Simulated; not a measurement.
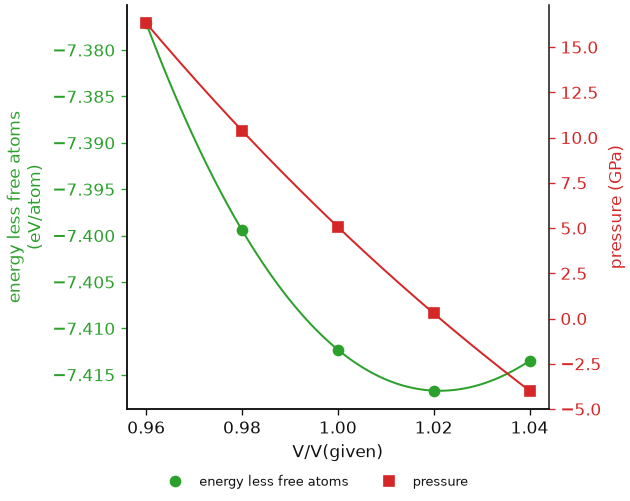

Calculation: periodic Kohn-Sham DFT of a crystal at fixed atoms, scaled to the stated factor times the given cell; pressure positive in compression, energy less spherical unpolarised free atoms. Level: PBE.

| setting | value |
| --- | --- |
| method | all-electron LAPW |
| relativity | scalar |
| k mesh | 14×14×14 |
| occupations | Fermi–Dirac |
| smearing width | 0.05 eV |
| basis error target | 0.5 (meV/atom) |
| nucleus | Gaussian |

Cell as given: a = 2.995 Å, b = 2.995 Å, c = 2.995 Å, α = 90.00°, β = 90.00°, γ = 90.00°; 2 atoms.

Figure. Energy less free atoms and pressure against V/V(given) for AlIr, space group Pm-3m (No. 221).

V(given) is 13.43 Å³/atom.

A third-order Birch–Murnaghan fit gives V0 = 13.71 Å³/atom, B0 = 230 GPa and B′ = 4.4. The energy less free atoms is −7.3771 eV/atom at V/V(given) 0.96 and −7.4135 eV/atom at 1.04; the lowest computed point is at V/V(given) 1.02 (−7.4167 eV/atom), and no other minimum shows. The pressure falls from 16.3 GPa at V/V(given) 0.96 to −4.0 GPa at 1.04, and changes sign near 1.02.

Note: no spin-orbit coupling on heavy atoms.

Time and hardware: 5 timed runs behind this (inputs of 2 atoms) needed 16 to 24 s of wall time each (median 18 s), on one thread of Intel Xeon Platinum 8581C (Emerald Rapids). The hosts were shared, so the times are rough. The program was a development build.
